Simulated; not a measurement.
Single-point calculation of Eu4Ni8Ge3Si4 (part 3 of 3)

Eu4Ni8Ge3Si4 (defect cell, 19 atoms in the cell); DFT, PBEsol, plane waves, PAW, spin-polarised; cutoff 420 eV, 4×4×2 k-mesh, Gaussian smearing of 0.05 eV, collinear spins. The structure derives from a Materials Project entry.

Geometry of the input (Å; fractional positions):
```
4.0159  4.0159  0.0000
4.0159  -4.0159  0.0000
0.0000  0.0000  -9.7525
Eu 0.5000  0.5000  -0.0009
Eu 0.5000  -0.0000  0.4952
Eu 0.0000  0.0000  0.0095
Eu -0.0000  0.5000  0.4952
Ge 0.5000  -0.0000  0.8710
Ge 0.0000  0.0000  0.3608
Ge -0.0000  0.5000  0.8710
Ni 0.2622  0.2622  0.2476
Ni 0.2465  0.7535  0.7458
Ni 0.7378  0.7378  0.2476
Ni 0.7535  0.2465  0.7458
Ni 0.2622  0.7378  0.2476
Ni 0.2465  0.2465  0.7458
Ni 0.7378  0.2622  0.2476
Ni 0.7535  0.7535  0.7458
Si 0.5000  0.5000  0.6440
Si 0.5000  -0.0000  0.1388
Si 0.0000  0.0000  0.6310
Si -0.0000  0.5000  0.1388
```

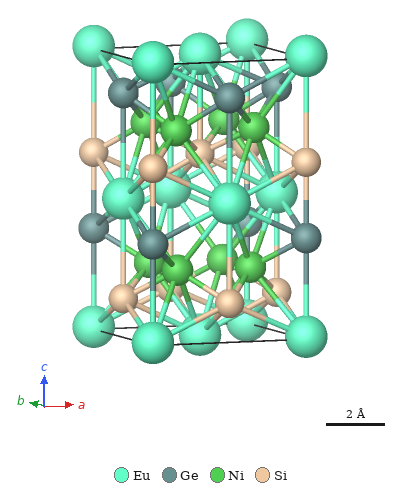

The structure as given in the input (ball-and-stick view of the cell of the calculation, seen slightly off an axis). An atom can appear more than once, as a periodic image.

Output, continued
```
  k-point 1 ↑: bands = ["-89.3684", "-89.3676", "-89.3667", "-89.3659", "-89.2297", "-89.2281", "-89.2275", "-89.2260", "-49.9711", "-49.9656", "-49.9578", "-49.9509", "-49.9138", "-49.9133", "-49.9128", "-49.9116", "-49.9106", "-49.9035", "-49.9012", "-49.8977", "-49.8940", "-49.8863", "-49.8862", "-49.8811", "-49.8394", "-49.8338", "-49.8312", "-49.8272", "-49.6239", "-49.6168", "-49.6127", "-49.6061", "-27.4428", "-27.4373", "-27.3569", "-27.3375", "-10.6237", "-10.6220", "-10.6210", "-10.5971",
      "-10.5798", "-10.5576", "-10.5561", "-10.5509", "-10.5493", "-10.5490", "-10.5472", "-10.5201", "-10.5170", "-10.5039", "-10.5024", "-6.3108", "-6.2463", "-6.2148", "-6.2115", "-6.1852", "-6.1747", "-6.1553", "-6.1396", "-6.1288", "-6.0864", "-6.0719", "-6.0504", "3.3634", "3.8979", "4.1312", "4.9732", "5.3782", "5.8158", "6.0636", "8.5491", "8.8388", "8.9138", "9.1756", "9.3130", "9.4911", "9.8408", "9.9400", "10.0311", "10.1382",
      "10.1462", "10.3878", "10.4507", "10.6088", "10.6350", "10.7324", "10.7994", "10.8644", "10.8850", "10.9327", "11.0000", "11.1032", "11.1990", "11.3067", "11.3712", "11.4073", "11.4629", "11.5452", "11.5800", "11.6116", "11.6571", "11.7158", "11.7284", "11.7791", "11.8129", "11.8755", "11.9088", "11.9298", "11.9560", "11.9776", "12.0191", "12.1347", "12.2114", "12.2701", "12.3949", "12.6030", "12.7416", "12.8401", "13.0015", "13.0516",
      "13.1090", "13.1159", "13.1418", "13.1521", "13.1634", "13.1820", "13.1908", "13.1978", "13.2050", "13.2107", "13.2177", "13.2233", "13.2342", "13.2395", "13.2536", "13.2552", "13.2604", "13.2649", "13.2712", "13.2775", "13.2899", "13.2993", "13.3045", "13.3230", "13.3530", "13.4047", "13.4439", "13.4756", "13.5224", "13.5754", "13.7109", "13.8455", "13.9677", "14.1710", "14.3232", "14.6423", "14.9647", "15.2095", "15.5932", "16.0754",
      "16.4574", "16.7927", "16.9393", "17.1380", "17.3349", "17.5327", "17.5731", "17.8139", "17.9935", "18.1772", "18.3208", "18.5108", "18.5938", "18.7210", "18.8176", "19.0318", "19.2580", "19.3787", "19.5531", "19.5954"]
  k-point 2 ↑: bands = ["-89.3679", "-89.3672", "-89.3672", "-89.3664", "-89.2294", "-89.2278", "-89.2278", "-89.2263", "-49.9670", "-49.9612", "-49.9610", "-49.9546", "-49.9132", "-49.9122", "-49.9122", "-49.9112", "-49.9103", "-49.9004", "-49.9003", "-49.8974", "-49.8909", "-49.8907", "-49.8890", "-49.8850", "-49.8381", "-49.8328", "-49.8327", "-49.8286", "-49.6219", "-49.6149", "-49.6149", "-49.6082", "-27.4412", "-27.4388", "-27.3564", "-27.3378", "-10.6236", "-10.6210", "-10.6209", "-10.5972",
      "-10.5805", "-10.5575", "-10.5548", "-10.5505", "-10.5497", "-10.5492", "-10.5462", "-10.5193", "-10.5180", "-10.5042", "-10.5036", "-6.3768", "-6.3035", "-6.2827", "-6.2767", "-6.1707", "-6.1609", "-6.1342", "-6.0853", "-6.0825", "-6.0546", "-6.0538", "-6.0250", "3.7955", "4.1839", "4.2145", "5.1013", "5.4189", "5.4332", "5.6690", "8.4294", "8.6281", "8.6802", "8.8908", "9.4972", "9.6919", "9.7810", "9.9285", "10.2051", "10.2907",
      "10.3641", "10.3693", "10.4585", "10.5018", "10.5645", "10.6984", "10.7447", "10.8083", "10.9449", "10.9648", "11.0932", "11.0942", "11.2145", "11.2697", "11.2994", "11.3444", "11.4160", "11.4748", "11.5114", "11.5464", "11.6081", "11.6159", "11.6633", "11.6705", "11.6934", "11.6935", "11.7558", "11.7943", "11.7965", "11.8733", "11.8920", "11.9876", "12.1070", "12.1777", "12.3101", "12.5236", "12.6338", "12.7241", "13.0029", "13.0650",
      "13.0914", "13.1133", "13.1438", "13.1769", "13.1893", "13.1900", "13.1946", "13.2011", "13.2028", "13.2066", "13.2116", "13.2236", "13.2530", "13.2600", "13.2652", "13.2686", "13.2780", "13.2795", "13.2880", "13.2909", "13.3005", "13.3059", "13.3131", "13.3923", "13.3949", "13.4705", "13.6044", "13.7230", "13.7300", "13.9117", "14.1156", "14.2017", "14.4964", "14.5327", "14.6843", "15.1267", "15.3206", "15.4501", "15.8854", "16.2642",
      "16.5912", "16.7404", "16.8936", "16.9074", "17.0440", "17.3476", "17.3947", "17.5368", "17.7372", "17.7664", "17.9848", "18.1853", "18.2708", "18.4864", "18.6154", "18.7396", "18.8161", "19.0808", "19.0838", "19.3941"]
  k-point 2 ↓: bands = ["-89.3661", "-89.3653", "-89.3653", "-89.3646", "-89.2662", "-89.2646", "-89.2646", "-89.2631", "-49.9635", "-49.9577", "-49.9575", "-49.9510", "-49.9498", "-49.9399", "-49.9398", "-49.9286", "-49.9143", "-49.9133", "-49.9133", "-49.9123", "-49.8950", "-49.8886", "-49.8884", "-49.8827", "-49.8670", "-49.8617", "-49.8617", "-49.8574", "-49.6610", "-49.6541", "-49.6541", "-49.6475", "-24.4824", "-24.4793", "-24.4116", "-24.4044", "-10.6274", "-10.6236", "-10.6236", "-10.5986",
      "-10.5817", "-10.5584", "-10.5558", "-10.5532", "-10.5526", "-10.5516", "-10.5486", "-10.5202", "-10.5189", "-10.5046", "-10.5041", "-4.2703", "-4.2152", "-4.1808", "-4.1244", "-4.0110", "-3.9953", "-3.9319", "-3.9294", "-3.9133", "-3.8668", "-3.8579", "-3.8279", "3.9210", "4.3019", "4.3376", "5.1869", "5.4798", "5.4833", "5.7057", "8.5957", "8.8049", "8.8220", "9.0281", "9.6274", "9.7920", "9.9034", "10.0372", "10.2540", "10.3655",
      "10.4097", "10.4385", "10.5224", "10.5498", "10.6351", "10.7725", "10.7806", "10.8481", "11.0053", "11.0426", "11.1249", "11.1540", "11.2337", "11.2895", "11.3329", "11.3741", "11.4427", "11.4973", "11.5466", "11.5754", "11.6392", "11.6594", "11.6900", "11.6947", "11.7186", "11.7193", "11.7690", "11.8232", "11.8253", "11.9067", "11.9226", "12.0243", "12.1085", "12.1789", "12.4317", "12.6707", "12.8398", "13.0061", "13.6336", "13.6700",
      "13.8371", "13.8427", "14.1189", "14.3025", "14.5186", "14.5714", "14.6684", "15.1831", "15.4350", "15.7257", "15.9279", "16.2662", "16.6028", "16.8699", "16.8859", "16.9718", "17.1202", "17.2324", "17.3260", "17.3351", "17.5607", "17.5689", "17.6385", "17.6561", "17.6873", "17.7054", "17.7303", "17.7385", "17.7586", "17.7657", "17.7881", "17.8097", "17.8141", "17.8320", "17.8459", "17.8505", "17.8627", "17.8722", "17.8734", "17.8980",
      "17.9342", "17.9425", "18.0540", "18.2231", "18.2362", "18.3255", "18.3778", "18.4324", "18.5643", "18.6166", "18.7748", "18.9288", "19.0169", "19.1011", "19.3935", "19.5023", "19.5684", "19.7092", "19.7614", "19.9573"]
```

Summary

- outcome: converged
- electrons treated: 270
- free energy: −96355.3644 eV
- Fermi energy: 13.527 eV
- gap on the k-point mesh: none (metallic)
- net moment of the cell: 27.19 μB
- integrated absolute moment: 27.71 μB
- largest force (length of the vector): 0.004 eV/Å
- hardware: 8 threads of Arm Neoverse V1, 24 GiB of memory available, shared host
- wall time: 28 s (CPU time 3.6 min)
- peak memory: 2.5 GiB

Settings noted for this run: basis.ecutrho_ratio set to 12.
